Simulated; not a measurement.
System: WSeS, space group P3m1 (No. 156).

Starting cell:
```xyz
6
Lattice="3.2478 0.0000 0.0000 -1.6239 2.8127 0.0000 0.0000 0.0000 22.7734" Properties=species:S:1:pos:R:3 pbc="T T T"
W     0.0000    1.8751   10.2781
W     0.0000    0.0000    3.4285
Se    0.0000    0.0000    8.5902
Se    0.0000    0.0000   11.9647
S     0.0000    1.8751    4.9669
S     0.0000    1.8751    1.8912
```

Calculation: Born effective charges by linear response at the zone centre, in units of the proton charge, Cartesian axes of the given cell; plane-wave DFT, no spin polarisation. Level: PBE.

k mesh 8×8×2; occupations fixed; potentials built-in PAW; wave cutoff 420 eV; density cutoff 1680 eV; program settings xc grid level 2, xc grid task dfpt_response.

Predict the mean Born effective charge of each atom. The cases: W 1; W 2; Se 1; Se 2; S 1; S 2.

The largest in size is that of W 1, −0.91 e, and the charges add up to 0.00 e. W 1 is the most anisotropic: its diagonal components run from −1.29 to −0.17 e.

```tsv
atom	mean Born effective charge (e)	Born charge xx (e)	Born charge zz (e)
W 1	-0.91	-1.286	-0.172
W 2	-0.35	-0.471	-0.117
Se 1	0.46	0.643	0.083
Se 2	0.46	0.642	0.084
S 1	0.18	0.233	0.072
S 2	0.18	0.239	0.050
```

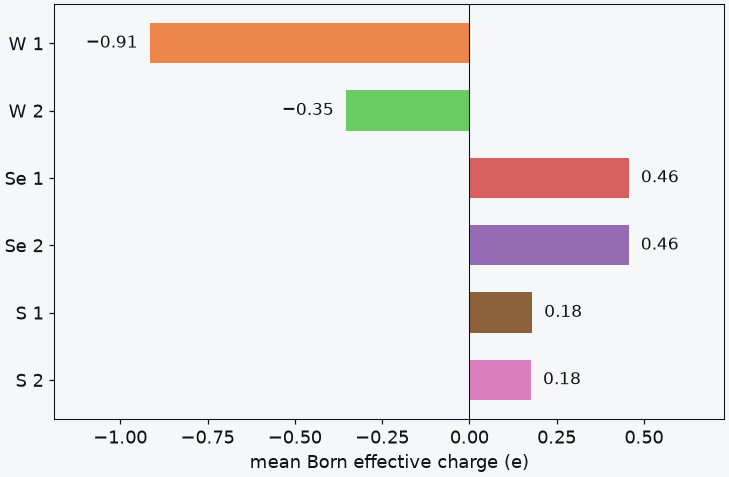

Keep in mind: spin-orbit coupling left out, heavy elements.
